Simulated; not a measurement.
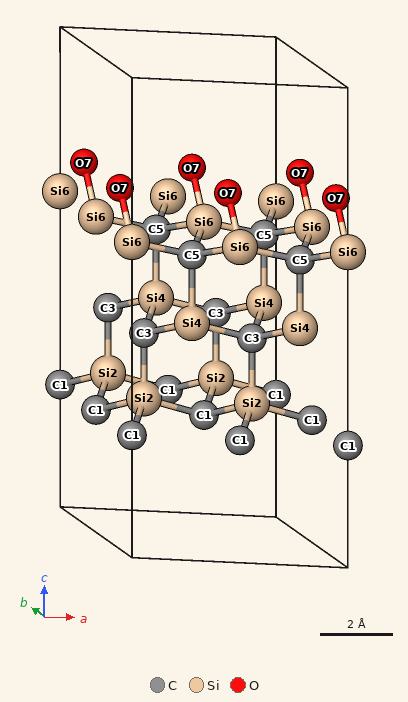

*The structure as given in the input (ball-and-stick view of the 2 × 2 repeat of the cell, with the vacuum cut short, seen slightly off an axis; atoms are numbered from 1 in the order of the input). An atom can appear more than once, as a periodic image.*

Geometry relaxation, with input and output: Si$_{3}$C$_{3}$O (part 1 of 2)

System: Si$_{3}$C$_{3}$O (slab, 7 atoms in the cell).
Method: DFT PBE, scalar-relativistic, plane waves, PAW, PAW set soft_1, spin-polarised.

The structure derives from an entry of the Crystallography Open Database. The input holds or restrains some coordinates. Forces given for the steps count only the free coordinates. Figures and captions count atoms from 1; the log counts them from 0 in places.

### The input
```yaml
crystal:
  lattice:
    - [3.0967390168, 0.0, 0.0]
    - [-1.5483695084, 2.6818546574, 0.0]
    - [0.0, 0.0, 21.1135577841]
  atoms:
    - { symbol: C, position: [0.0, 0.0, 0.1894517277] }
    - { symbol: Si, position: [0.3333333333, 0.6666666667, 0.2193907466] }
    - { symbol: C, position: [0.3333333333, 0.6666666667, 0.3092078032] }
    - { symbol: Si, position: [0.6666666667, 0.3333333333, 0.3368741981] }
    - { symbol: C, position: [0.6666666667, 0.3333333333, 0.4307637505] }
    - { symbol: Si, position: [0.0, 0.0, 0.4553262829] }
    - { symbol: O, position: [0.0, 0.3333333333, 0.5181167137], spin: 2.0 }
basis:
  ecutwfc: 420
kpoints:
  mp_grid: { grid: [9, 9, 1] }
hamiltonian:
  xc: pbe
  pseudopotentials: { kind: paw, paw: { folder: soft_1 } }
scf:
  occupations: { method: gaussian, width: 0.05 }
output:
  forces: true
  eigenvalues: true
  populations: true
magnetization:
  spin_polarized: true
relax:
  adjacent_minimum: "off"
  f_tol: 0.025
  max_steps: 16
  constraints: [{ sites: [0, 1, 2, 3, 4, 5] }, { sites: [6], fix: xy }]
efield:
  axis: 3
  dipole_correction: true
  ramp_width: 0.04
```

Launch command:
```bash
dft run input.yaml --threads 1 --pin off --max-ram 3072MiB --backend cpu --events-out ev --progress --plain --runs-dir out
```

### Output
```
Engine: dft, x86_64-unknown-linux-gnu
Pseudopotentials: kind: paw
Pseudopotential: C, paw, valence charge 4, recommended cutoff 420 eV (normal), [file]
Pseudopotential: Si, paw, valence charge 4, recommended cutoff 420 eV (normal), [file]
Pseudopotential: O, paw, valence charge 6, recommended cutoff 420 eV (normal), [file]
Functional definition: PBE
  parameter kappa = 0.804
  parameter beta = 0.06672455060314922
  exchange = pbe_x(kappa = kappa, mu = beta*pi^2/3)
  correlation = pbe_c(beta = beta)
Crystal: 7 atoms, lattice volume = 175.348 Å³
Basis set: ecut = 420 eV, 3407 PW (Γ), exchange–correlation on 48×48×288 points (8 copies of the dense FFT grid, shifted against one another)
Bands: 23, of which v1, the nominal top of the filled ones, is band 15 counted from 1 (14 counted from 0)
Symmetry: 1 space group operations
k-points: 41 of 81 (time reversal used)
Non-local potential: C, projectors of the file, l = 0: 2, l = 1: 2, l = 2: 1
Non-local potential: Si, projectors of the file, l = 0: 2, l = 1: 2, l = 2: 1
Non-local potential: O, projectors of the file, l = 0: 2, l = 1: 2, l = 2: 1
PAW form: soft (Blöchl's): semilocal exchange-correlation on the pseudo side does not see the compensation charge
PAW one-centre angular grid: C, 110 points (default); XC on 64 Gauss nodes
PAW one-centre angular grid: Si, 110 points (default); XC on 64 Gauss nodes
PAW one-centre angular grid: O, 110 points (default); XC on 64 Gauss nodes
Initial density: superposition of atomic densities (neutral atoms: chi_scale 0, normalization atom)
Starting moments: Σ|m| = 2 μB on 1 of 7 sites
Initial wavefunctions: pseudopotential atomic-orbital guess
Functional: x = pbe(κ = 0.804, μ = 0.2195149727645171), c = pbe(β = 0.06672455060314922)
SCF iter   1: F=—  HF=-3227.964917 eV  |F-HF|=—  |Δ(HF+E_count)|=         —  Δρ=5.99e-2 (↑4.50e-2 ↓5.99e-2)  dr2=1.63e1  dr2_m=1.26e0  M=0.838 μB ∫|m|=1.200 μB  β_m=0.30  ethr=3.10e-3  p=0.000 e·Å  D=2.98e-7 V/Å  ΔV_dip=-0.00 eV  dr2_dipole=2.61e-1  V_vac-E_F(+/−)=9.35/9.35 eV  ⟨swp⟩=10.5  Hψ=14729  notcnv=0  defer=8
efield: sawtooth ramp at fractional position 0.8338 (placed from the atoms, in the widest stretch of the axis that holds none; the zero of the levels goes with the place), width 0.0400; the density the first Hamiltonian is built on has a dipole p = 0.000 e·Å; the dipole correction subtracts the counter field D = 2.98e-7 V/Å, which shifts the + side's vacuum level by -0.00 eV against the − side's; the planar-averaged density in the ramp window peaks in size at 8.7e-7 e/Å³
preconditioner: auto → LDOS  [metal: Δε(μ)=0.011 eV  Ē_g=12.683 eV  σ=0.050 eV  W_gap=0.12  n_scr=12 (ndim 8)  ℏωp=15.4 eV  f_vac=0.518  D(μ)=4.35/eV (n_scr^D=14)]
spin=Collinear: LDOS preconditioning applied to the charge; magnetization (m = ρ↑ − ρ↓) channel mixes plain (no charge-response kernel on spin).
SCF iter   2: F=—  HF=-3224.970278 eV  |F-HF|=—  |Δ(HF+E_count)|=    2.99e0  Δρ=3.81e-2 (↑2.75e-2 ↓3.81e-2)  dr2=5.65e0  dr2_m=7.73e-1  M=0.558 μB ∫|m|=1.296 μB  β_m=0.30  ethr=3.10e-3  p=0.014 e·Å  D=1.48e-2 V/Å  ΔV_dip=-0.31 eV  dr2_dipole=4.47e-1  V_vac-E_F(+/−)=8.48/8.79 eV  ⟨swp⟩=3.0  Hψ=4590  notcnv=0  defer=214  κ⁻¹=1.0e0(r=1)
SCF iter   3: F=—  HF=-3223.854572 eV  |F-HF|=—  |Δ(HF+E_count)|=    1.12e0  Δρ=2.29e-2 (↑1.89e-2 ↓2.29e-2)  dr2=1.28e0  dr2_m=5.52e-1  M=0.116 μB ∫|m|=1.544 μB  β_m=0.30  ethr=3.10e-3  p=0.012 e·Å  D=1.19e-2 V/Å  ΔV_dip=-0.25 eV  dr2_dipole=4.52e-1  V_vac-E_F(+/−)=7.72/7.97 eV  ⟨swp⟩=3.6  Hψ=3949  notcnv=0  defer=216  κ⁻¹=1.4e-2(r=2)
SCF iter   4: F=—  HF=-3223.889246 eV  |F-HF|=—  |Δ(HF+E_count)|=   3.47e-2  Δρ=1.67e-2 (↑1.30e-2 ↓1.67e-2)  dr2=2.53e-1  dr2_m=3.15e-1  M=0.031 μB ∫|m|=1.666 μB  β_m=0.30  ethr=3.10e-3  p=-0.028 e·Å  D=-2.91e-2 V/Å  ΔV_dip=0.61 eV  dr2_dipole=5.01e-2  V_vac-E_F(+/−)=7.82/7.21 eV  ⟨swp⟩=2.5  Hψ=3185  notcnv=0  defer=219  κ⁻¹=4.2e-3(r=3)
SCF iter   5: F=—  HF=-3223.974790 eV  |F-HF|=—  |Δ(HF+E_count)|=   8.55e-2  Δρ=1.23e-2 (↑1.01e-2 ↓1.23e-2)  dr2=1.02e-1  dr2_m=1.80e-1  M=0.000 μB ∫|m|=1.721 μB  β_m=0.30  ethr=8.43e-4  p=-0.051 e·Å  D=-5.28e-2 V/Å  ΔV_dip=1.11 eV  dr2_dipole=1.12e-2  V_vac-E_F(+/−)=7.87/6.76 eV  ⟨swp⟩=3.1  Hψ=2974  notcnv=0  defer=215  κ⁻¹=1.9e-3(r=4)
SCF iter   6: F=—  HF=-3224.027012 eV  |F-HF|=—  |Δ(HF+E_count)|=   5.22e-2  Δρ=8.22e-3 (↑8.22e-3 ↓8.05e-3)  dr2=1.63e-2  dr2_m=1.02e-1  M=-0.000 μB ∫|m|=1.730 μB  β_m=0.30  ethr=3.41e-4  p=-0.077 e·Å  D=-7.97e-2 V/Å  ΔV_dip=1.68 eV  dr2_dipole=1.62e-4  V_vac-E_F(+/−)=7.91/6.23 eV  ⟨swp⟩=3.8  Hψ=3446  notcnv=0  defer=216
Mixer restart at iter 6: flushing history
spin-set hold released at iteration 6 (site moments contracting): the magnetisation degrees of freedom join the quasi-Newton model from the next iteration; the mixer history was flushed
SCF iter   7: F=—  HF=-3224.065529 eV  |F-HF|=—  |Δ(HF+E_count)|=   3.85e-2  Δρ=6.32e-3 (↑6.09e-3 ↓6.32e-3)  dr2=8.23e-3  dr2_m=5.97e-2  M=-0.000 μB ∫|m|=1.746 μB  β_m=0.65  ethr=5.45e-5  p=-0.079 e·Å  D=-8.16e-2 V/Å  ΔV_dip=1.72 eV  dr2_dipole=1.26e-3  V_vac-E_F(+/−)=7.88/6.16 eV  ⟨swp⟩=2.8  Hψ=3660  notcnv=0  defer=205
density mixer auto → msr1: a metal under ldos (density of states about μ 0.71 of a free-electron gas's, 12 screened modes)
SCF iter   8: F=—  HF=-3224.124571 eV  |F-HF|=—  |Δ(HF+E_count)|=   5.90e-2  Δρ=9.73e-4 (↑9.73e-4 ↓5.36e-4)  dr2=5.52e-3  dr2_m=7.92e-4  M=-0.000 μB ∫|m|=1.799 μB  β_m=0.72  ethr=2.74e-5  p=-0.090 e·Å  D=-9.29e-2 V/Å  ΔV_dip=1.96 eV  dr2_dipole=2.74e-3  V_vac-E_F(+/−)=7.84/5.88 eV  ⟨swp⟩=3.6  Hψ=4293  notcnv=0  defer=205
SCF iter   9: F=—  HF=-3224.125334 eV  |F-HF|=—  |Δ(HF+E_count)|=   7.62e-4  Δρ=4.47e-4 (↑3.15e-4 ↓4.47e-4)  dr2=1.06e-3  dr2_m=4.16e-5  M=-0.000 μB ∫|m|=1.801 μB  β_m=0.65  ethr=1.84e-5  p=-0.096 e·Å  D=-9.93e-2 V/Å  ΔV_dip=2.10 eV  dr2_dipole=1.86e-4  V_vac-E_F(+/−)=7.88/5.79 eV  ⟨swp⟩=2.3  Hψ=3461  notcnv=0  defer=205
SCF iter  10: F=—  HF=-3224.125240 eV  |F-HF|=—  |Δ(HF+E_count)|=   9.33e-5  Δρ=7.59e-5 (↑7.48e-5 ↓7.59e-5)  dr2=1.36e-5  dr2_m=6.34e-6  M=-0.000 μB ∫|m|=1.803 μB  β_m=0.67  ethr=5.21e-8  p=-0.098 e·Å  D=-1.01e-1 V/Å  ΔV_dip=2.13 eV  dr2_dipole=1.96e-7  V_vac-E_F(+/−)=7.89/5.77 eV  ⟨swp⟩=16.4  Hψ=16418  notcnv=0
SCF iter  11: F=—  HF=-3224.125272 eV  |F-HF|=—  |Δ(HF+E_count)|=   3.19e-5  Δρ=4.17e-5 (↑3.46e-5 ↓4.17e-5)  dr2=4.40e-6  dr2_m=1.97e-6  M=-0.000 μB ∫|m|=1.803 μB  β_m=0.76  ethr=4.53e-8  p=-0.098 e·Å  D=-1.01e-1 V/Å  ΔV_dip=2.13 eV  dr2_dipole=1.14e-6  V_vac-E_F(+/−)=7.89/5.77 eV  ⟨swp⟩=10.1  Hψ=10104  notcnv=0
SCF iter  12: F=-3224.125281 eV  HF=-3224.125281 eV  |F-HF|=2.12e-7  |Δ(HF+E_count)|=   8.96e-6  Δρ=1.89e-5 (↑1.50e-5 ↓1.89e-5)  dr2=9.82e-7  dr2_m=3.65e-7  M=-0.000 μB ∫|m|=1.803 μB  ethr=1.47e-8  p=-0.098 e·Å  D=-1.01e-1 V/Å  ΔV_dip=2.13 eV  dr2_dipole=3.68e-7  V_vac-E_F(+/−)=7.89/5.77 eV  ⟨swp⟩=9.0  Hψ=8764  notcnv=0
SCF 1 converged in 12 iterations: F = -3224.125281 eV  dr2 = 9.82e-7
  greatest PAW one-centre occupation: 0.884 electrons in one spin orbital (limit 2), on the O atom at site 6 (counted from 0), in its partial waves of l = 0
relax step   1: F+E_penalty+E_count = -3224.12528110 eV  Δ(F+E_penalty+E_count) = +0.000e0 eV  max|allowed force component| = 8.045e-2 eV/Å  Δτ_max = 0.0000 Å  (12 SCF iters, dr2 threshold 1.56e-5 eV, accepted)
Initial density: handed on by an earlier stage of this run
Starting moments: Σ|m| = 2 μB on 1 of 7 sites; this step starts from the density that it was given
Initial wavefunctions: those handed on with the density
iter 1 solved again at ethr=7.29e-8 eV; its pass at ethr=3.10e-3 eV (dr2=2.19e-5 eV) is discarded
SCF iter   1: F=—  HF=-3224.125372 eV  |F-HF|=—  |Δ(HF+E_count)|=         —  Δρ=2.06e-4 (↑8.86e-5 ↓2.06e-4)  dr2=2.11e-5  dr2_m=2.95e-5  M=-0.000 μB ∫|m|=1.802 μB  β_m=0.30  ethr=7.29e-8  p=-0.098 e·Å  D=-1.01e-1 V/Å  ΔV_dip=2.13 eV  dr2_dipole=8.18e-7  V_vac-E_F(+/−)=7.89/5.77 eV  ⟨swp⟩=2.1  Hψ=6744  notcnv=0
efield: sawtooth ramp at fractional position 0.8338 (handed on by an earlier solve), width 0.0400; the density the first Hamiltonian is built on has a dipole p = -0.098 e·Å; the dipole correction subtracts the counter field D = -1.01e-1 V/Å, which shifts the + side's vacuum level by +2.13 eV against the − side's; the planar-averaged density in the ramp window peaks in size at 1.1e-6 e/Å³
preconditioner: auto → none  [insulator: Δε(μ)=0.144 eV  Ē_g=11.872 eV  σ=0.050 eV  W_gap=0.96  n_scr=12 (ndim 8)  ℏωp=15.4 eV  f_vac=0.533  D(μ)=0.05/eV (n_scr^D=0)  ε∞_Penn≈2.7]
SCF iter   2: F=—  HF=-3224.125380 eV  |F-HF|=—  |Δ(HF+E_count)|=   8.05e-6  Δρ=1.39e-4 (↑6.98e-5 ↓1.39e-4)  dr2=1.55e-5  dr2_m=1.55e-5  M=-0.000 μB ∫|m|=1.803 μB  β_m=0.30  ethr=7.03e-8  p=-0.097 e·Å  D=-1.00e-1 V/Å  ΔV_dip=2.12 eV  dr2_dipole=3.03e-6  V_vac-E_F(+/−)=7.89/5.77 eV  ⟨swp⟩=2.2  Hψ=2622  notcnv=0  κ⁻¹=1.0e0(r=1)
density mixer auto → broyden: gapped, with few screened modes (density of states about μ 0.55 of a free-electron gas's, 12 screened modes)
SCF iter   3: F=—  HF=-3224.125389 eV  |F-HF|=—  |Δ(HF+E_count)|=   9.14e-6  Δρ=1.08e-4 (↑7.76e-5 ↓1.08e-4)  dr2=7.56e-5  dr2_m=1.10e-5  M=-0.000 μB ∫|m|=1.802 μB  β_m=0.30  ethr=5.16e-8  p=-0.098 e·Å  D=-1.01e-1 V/Å  ΔV_dip=2.13 eV  dr2_dipole=4.05e-5  V_vac-E_F(+/−)=7.89/5.76 eV  ⟨swp⟩=2.1  Hψ=2180  notcnv=0  κ⁻¹=6.6e-2(r=2)
SCF iter   4: F=—  HF=-3224.125389 eV  |F-HF|=—  |Δ(HF+E_count)|=   3.34e-7  Δρ=7.66e-5 (↑4.22e-5 ↓7.66e-5)  dr2=1.31e-5  dr2_m=4.68e-6  M=-0.000 μB ∫|m|=1.802 μB  β_m=0.30  ethr=5.16e-8  p=-0.097 e·Å  D=-1.00e-1 V/Å  ΔV_dip=2.12 eV  dr2_dipole=2.99e-6  V_vac-E_F(+/−)=7.88/5.77 eV  ⟨swp⟩=2.1  Hψ=2121  notcnv=0  κ⁻¹=2.1e-2(r=3)
SCF iter   5: F=—  HF=-3224.125391 eV  |F-HF|=—  |Δ(HF+E_count)|=   1.96e-6  Δρ=2.69e-5 (↑2.69e-5 ↓2.35e-5)  dr2=3.32e-7  dr2_m=9.10e-7  M=-0.000 μB ∫|m|=1.802 μB  β_m=0.30  ethr=4.38e-8  p=-0.097 e·Å  D=-1.00e-1 V/Å  ΔV_dip=2.12 eV  dr2_dipole=1.17e-10  V_vac-E_F(+/−)=7.88/5.77 eV  ⟨swp⟩=2.1  Hψ=2106  notcnv=0  κ⁻¹=1.3e-3(r=4)
iter 6 did not close the SCF: its close was put off for a magnetic moment that had not settled (scf_convergence_deferred on its scf_iter line)
SCF iter   6: F=-3224.125392 eV  HF=-3224.125392 eV  |F-HF|=1.53e-8  |Δ(HF+E_count)|=   6.47e-7  Δρ=7.48e-6 (↑7.48e-6 ↓5.34e-6)  dr2=3.28e-8  dr2_m=5.65e-8  M=-0.000 μB ∫|m|=1.802 μB  β_m=0.30  ethr=3.33e-10  p=-0.097 e·Å  D=-1.00e-1 V/Å  ΔV_dip=2.12 eV  dr2_dipole=5.98e-12  V_vac-E_F(+/−)=7.89/5.77 eV  ⟨swp⟩=8.1  Hψ=10878  notcnv=0  κ⁻¹=3.0e-4(r=5)
iter 7 did not close the SCF: its close was put off for a magnetic moment that had not settled (scf_convergence_deferred on its scf_iter line)
SCF iter   7: F=-3224.125392 eV  HF=-3224.125392 eV  |F-HF|=1.19e-8  |Δ(HF+E_count)|=   2.37e-8  Δρ=3.71e-6 (↑3.43e-6 ↓3.71e-6)  dr2=1.12e-8  dr2_m=1.33e-8  M=-0.000 μB ∫|m|=1.802 μB  β_m=0.30  ethr=1.09e-10  p=-0.097 e·Å  D=-1.00e-1 V/Å  ΔV_dip=2.12 eV  dr2_dipole=2.89e-10  V_vac-E_F(+/−)=7.89/5.77 eV  ⟨swp⟩=3.0  Hψ=7017  notcnv=0  κ⁻¹=3.8e-5(r=6)
iter 8 did not close the SCF: its close was put off for a magnetic moment that had not settled (scf_convergence_deferred on its scf_iter line)
SCF iter   8: F=-3224.125392 eV  HF=-3224.125392 eV  |F-HF|=4.34e-9  |Δ(HF+E_count)|=   1.14e-8  Δρ=2.09e-6 (↑1.68e-6 ↓2.09e-6)  dr2=2.70e-9  dr2_m=4.16e-9  M=-0.000 μB ∫|m|=1.802 μB  β_m=0.30  ethr=3.75e-11  p=-0.097 e·Å  D=-1.00e-1 V/Å  ΔV_dip=2.12 eV  dr2_dipole=3.22e-11  V_vac-E_F(+/−)=7.89/5.77 eV  ⟨swp⟩=2.5  Hψ=6501  notcnv=0  κ⁻¹=5.3e-6(r=7)
SCF iter   9: F=-3224.125392 eV  HF=-3224.125392 eV  |F-HF|=2.35e-10  |Δ(HF+E_count)|=   5.63e-9  Δρ=6.44e-7 (↑5.93e-7 ↓6.44e-7)  dr2=3.09e-10  dr2_m=5.16e-10  M=-0.000 μB ∫|m|=1.802 μB  ethr=9.00e-12  p=-0.097 e·Å  D=-1.00e-1 V/Å  ΔV_dip=2.12 eV  dr2_dipole=3.04e-13  V_vac-E_F(+/−)=7.89/5.77 eV  ⟨swp⟩=2.4  Hψ=5976  notcnv=0
SCF 2 converged in 9 iterations: F = -3224.125392 eV  dr2 = 3.09e-10
relax step   2: F+E_penalty+E_count = -3224.12539175 eV  Δ(F+E_penalty+E_count) = -1.107e-4 eV  max|allowed force component| = 5.013e-2 eV/Å  Δτ_max = 0.0017 Å  (9 SCF iters, accepted)
```

Time and hardware: a run of the PBE relaxation behind this (7 atoms in its input) needed 1.9 min of wall time on one thread of Arm Neoverse V2, with a peak memory of 0.57 GiB. The host was shared, so the time is rough. The program was a development build.
